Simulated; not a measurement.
```
CELL_PARAMETERS angstrom
4.04900 0.00000 0.00000
0.00000 4.04900 0.00000
0.00000 0.00000 7.63000
ATOMIC_POSITIONS crystal
Y 0.50000 0.00000 0.65800
Y 0.00000 0.50000 0.34200
Ti 0.00000 0.00000 0.00000
Ti 0.50000 0.50000 0.00000
Ge 0.50000 0.00000 0.25700
Ge 0.00000 0.50000 0.74300
```

Space group P4/nmm; not relaxed (largest force 0.7 eV/Å); computed without spin polarisation.

Computed with DFT r2SCAN, scalar-relativistic, plane waves, PAW.

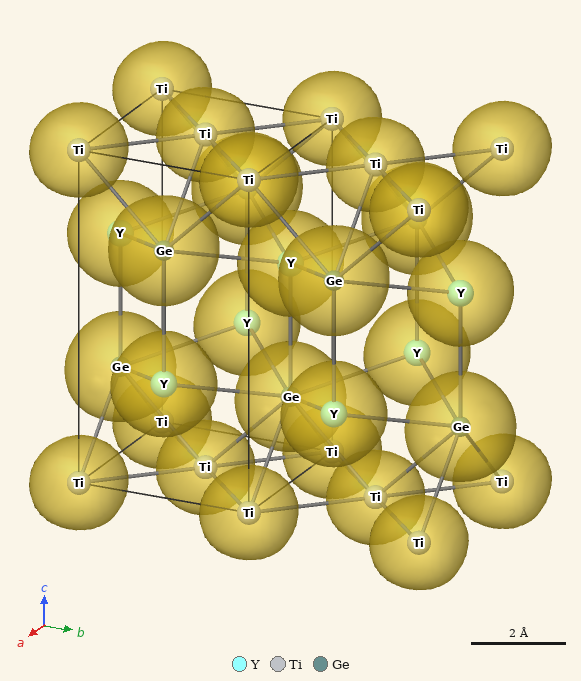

YTiGe. Isosurface of the valence charge density (pseudo) at 0.3 e/Å³ (yellow), seen at an oblique angle. Sticks mark near contacts.

Core electrons are frozen (PAW), and the valence fields are smoothed inside the atomic spheres.

Q: What does this surface tell about the bonding?

A: At this value the density breaks into separate islands; it holds about 80 % of the electrons treated as valence (semicore included). It bridges none of the near contacts. It is pinched off along the sampled Ti–Ge (2.82 Å), Ti–Ti (2.86 Å), Y–Ge (2.94 Å) and Y–Ge (3.06 Å) contacts. On the grid the lowest density along these lines, outside the cores, is 0.23 e/Å³ (Ti–Ge, 2.82 Å), 0.2 e/Å³ (Ti–Ti, 2.86 Å), 0.21 e/Å³ (Y–Ge, 2.94 Å) and 0.17 e/Å³ (Y–Ge, 3.06 Å).

Q: Does the calculation give a band gap?

A: It has no gap at the Fermi level in this calculation.

Time and hardware: the r2SCAN single point behind this (6 atoms in its input) took 69 s of wall time on one thread of Arm Neoverse V2, with a peak memory of 0.94 GiB. The command was `dft run input.yaml --threads 1 --pin off --max-ram 2560MiB --backend cpu --events-out ev --progress --plain --runs-dir out`. The host was shared, so the time is rough. The program was a development build.
